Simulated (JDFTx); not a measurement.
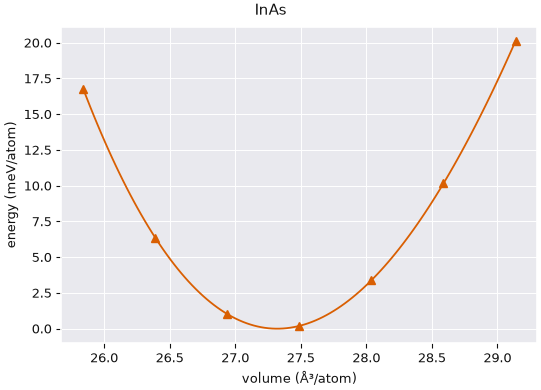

The plot gives the computed energy against volume for InAs, space group F-43m (No. 216).

The given structure:
```
CELL_PARAMETERS angstrom
0.00000 3.01800 3.01800
3.01800 0.00000 3.01800
3.01800 3.01800 0.00000
ATOMIC_POSITIONS crystal
In 0.00000 0.00000 0.00000
As 0.75000 0.75000 0.75000
```

Computed with JDFTx 1.7.0 (patched build): plane-wave DFT, no spin polarisation; energies at scaled volumes of the given cell, shape and fractions fixed, counted from the fit's minimum, third-order Birch-Murnaghan fit. Level: LDA.

k mesh 8×8×8; occupations Fermi–Dirac; smearing width 0.05 eV; potentials PseudoDojo SR LDA 0.4.1 standard; wave cutoff 1088 eV; density cutoff 8708 eV.

This calculation gives: equilibrium volume 27.32 Å³/atom and bulk modulus 60.3 GPa.

Now In is replaced by Al on all its sites, which gives AlAs in the same structure. Predict the effect.

The equilibrium volume falls from 27.32 to 22.24 Å³/atom (−19 %) and the bulk modulus rises from 60.3 to 75.3 GPa (+25 %).

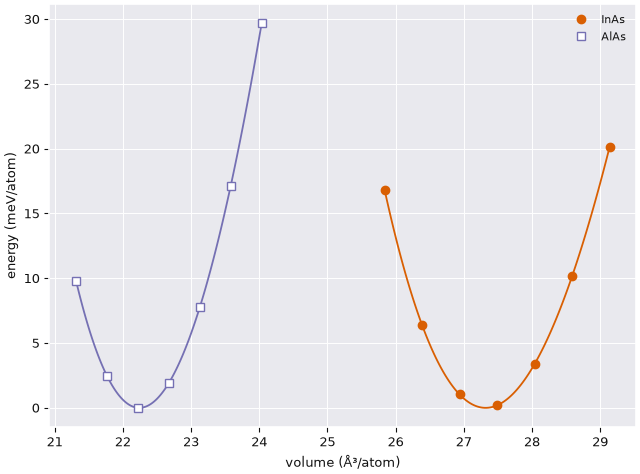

The two results together.

V0 and the bulk modulus come from third-order Birch–Murnaghan fits.
